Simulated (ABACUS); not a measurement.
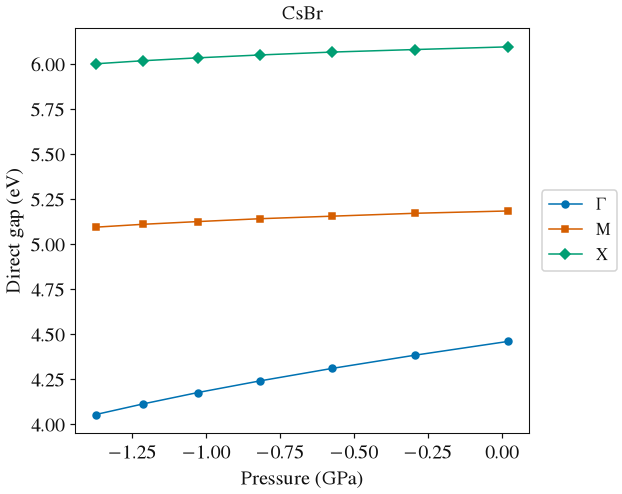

Direct gap at each named k point.

System: CsCl-type CsBr, space group Pm-3m, 2 atoms in the cell. The cell is scaled uniformly. Method: PBEsol, PseudoDojo NC SR 0.4.1 PBEsol standard, no spin polarisation, no spin-orbit coupling, 6×6×6 k mesh, 680 eV cutoff (ABACUS).

**How does each gap move from −1.4 GPa to 0.0 GPa?**

Γ rises by 0.41 eV, M rises by 0.09 eV and X rises by 0.09 eV.

**What are the pressure coefficients?**

Straight lines through the points have slopes of +290 at Γ, +64 at M and +66 at X (meV per GPa).

The values:
```
pressure  Γ (eV)  M (eV)  X (eV)  volume (Å³/atom)
−1.4 GPa    4.05    5.09    6.00             42.90
−1.2 GPa    4.11    5.11    6.02             42.09
−1.0 GPa    4.17    5.12    6.03             41.28
−0.8 GPa    4.24    5.14    6.05             40.47
−0.6 GPa    4.31    5.15    6.07             39.66
−0.3 GPa    4.38    5.17    6.08             38.85
 0.0 GPa    4.46    5.18    6.09             38.04
```

Spin-orbit coupling is left out, which matters for Cs and Br. LDA, GGA and most meta-GGA functionals understate gaps.

Timing: 7 timed runs behind this (PBEsol equation of state; inputs of 2 atoms) took 2 to 2.1 s of wall time each (median 2 s), on 4 MPI ranks of AMD EPYC 9R45 (Zen 5). Launch command: `OMP_NUM_THREADS=1 mpirun -np 4 abacus > log`. The hosts were shared with other jobs, which can slow a run.
